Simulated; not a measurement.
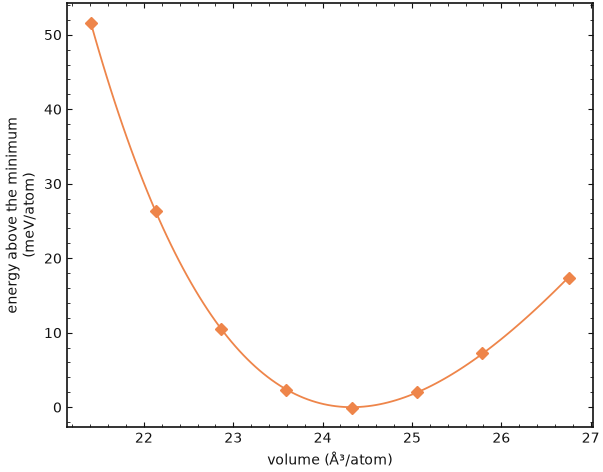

The figure shows the energy above the minimum against volume.

How it was computed, with an electronic-structure code: third-order Birch-Murnaghan fit to density functional energies at scaled volumes of the given relaxed cell, shape and atoms relaxed at each volume (as far as symmetry leaves them free); energies count from the fitted minimum; plane waves with PAW datasets, Γ-centred k mesh. Level: PBE with D3(BJ), no spin polarisation.

> For which of these solids was it computed?
A. FeS, P4/nmm (No. 129)
B. ZrSe₂, P-3m1 (No. 164)
C. HgO, Fm-3m (No. 225)

B, ZrSe₂: energy above the minimum from −0.1 meV/atom to 51.6 meV/atom, V0 24.32 Å³/atom, B0 31.6 GPa. The others give: HgO, energy above the minimum from 0.0 meV/atom to 102.8 meV/atom, V0 14.52 Å³/atom, B0 122 GPa; FeS, energy above the minimum from 0.0 meV/atom to 38.9 meV/atom, V0 15.49 Å³/atom, B0 35.8 GPa.

For FeS, limits of the calculation: no spin polarisation, a magnetic state may lie lower; pressure derivative unusual.

For ZrSe₂, limits of the calculation: a crossing between the sampled k points may be missed; odd k mesh can miss points on the zone edge; pressure derivative unusual.

Time and hardware: 24 of the runs behind this (inputs of 2 to 4 atoms) needed 1.4 to 52 s of wall time each (median 34 s), on one thread of AMD EPYC 9R45 (Zen 5) or Intel Xeon 6975P-C (Granite Rapids). The hosts were shared, and the program was a development build.
